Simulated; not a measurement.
# Al$_{6}$P$_{6}$H (cell charge +1, with a compensating background) (cell with a defect): what the fields show

The calculation's input:

```
crystal:
  lattice:
    - [-5.5065207324, -2.7532603662, 2.7532603662]
    - [-2.7532603662, 2.7532603662, 5.5065207324]
    - [-5.5065207324, 2.7532603662, -2.7532603662]
  atoms:
    - { symbol: Al, position: [0.1666666667, 0.6666666667, 0.5] }
    - { symbol: Al, position: [0.6666666667, 0.6666666667, 0.0] }
    - { symbol: Al, position: [0.5, 0.0, 0.5] }
    - { symbol: Al, position: [0.0, 0.0, 0.0] }
    - { symbol: Al, position: [0.3333333333, 0.3333333333, 0.0] }
    - { symbol: Al, position: [0.8333333333, 0.3333333333, 0.5] }
    - { symbol: P, position: [0.125, 1.0, 0.625] }
    - { symbol: P, position: [0.625, 1.0, 0.125] }
    - { symbol: P, position: [0.4583333333, 0.3333333333, 0.625] }
    - { symbol: P, position: [0.9583333333, 0.3333333333, 0.125] }
    - { symbol: P, position: [0.2916666667, 0.6666666667, 0.125] }
    - { symbol: P, position: [0.7916666667, 0.6666666667, 0.625] }
    - { symbol: H, position: [0.8310425807, 0.3518243522, -0.1041563543] }
total_charge: 1
basis:
  ecutwfc: 420
kpoints:
  mp_grid: { grid: [4, 4, 4] }
hamiltonian:
  xc: pbe
  pseudopotentials: { kind: paw, paw: { folder: soft_1 } }
scf:
  occupations: { method: gaussian, width: 0.05 }
output:
  forces: true
  stress: true
  eigenvalues: true
  write_density: true
  write_potential: true
  elf: true
  volumetric_format: npy
```

Launched as:

```sh
dft run input.yaml --threads 4 --pin off --max-ram 8192MiB --backend cpu --events-out ev --progress --plain --runs-dir out
```

Not relaxed (largest force 1.4 eV/Å); PAW files of the earlier set (soft_1).

Theory: DFT PBE, scalar-relativistic, plane waves, PAW.

Core electrons are frozen (PAW), and the valence fields are smoothed inside the atomic spheres.

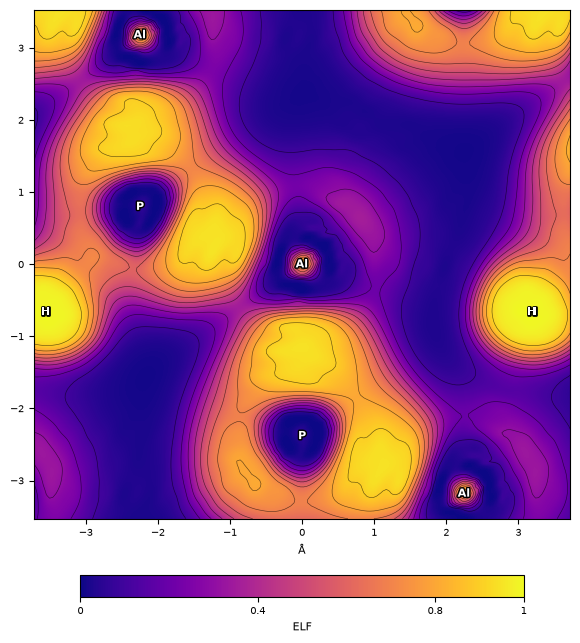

Figure 1. ELF on the (010) plane of the calculation cell.

Question: What do the fields say about this system?

Answer: The section cuts through Al, P and H sites. Al–P (2.38 Å): the ELF peaks at about 0.95 between the atoms (a shared electron pair).

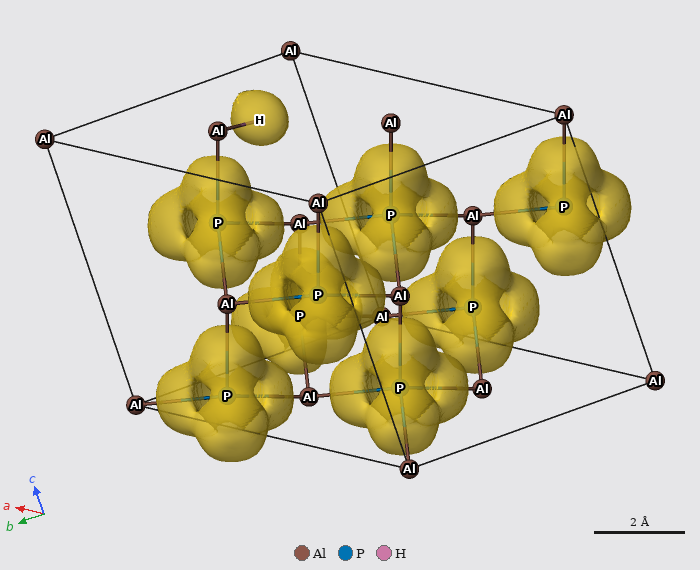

Figure 2. Isosurface of the electron localisation function at 0.75 (yellow), seen at an oblique angle. Only the valence region is drawn (cores and ρ < 0.01 e/Å³ removed). Sticks mark near contacts.

Question: What do the ELF domains correspond to?

Answer: The surface consists of one region around a hydrogen nucleus and six regions on P in which the atom's valence shell and bonds are merged, counted in one cell of 13 atoms. Regions shared between cells count once. Along the contacts the grid gives the following. Al–H (1.96 Å): the ELF climbs to about 1 towards the hydrogen.

The PBE single point behind this (13 atoms in its input) took 18 s on 4 threads of Arm Neoverse N1, with a peak memory of 0.65 GiB. The host was shared, so the time is rough. The program was a development build.
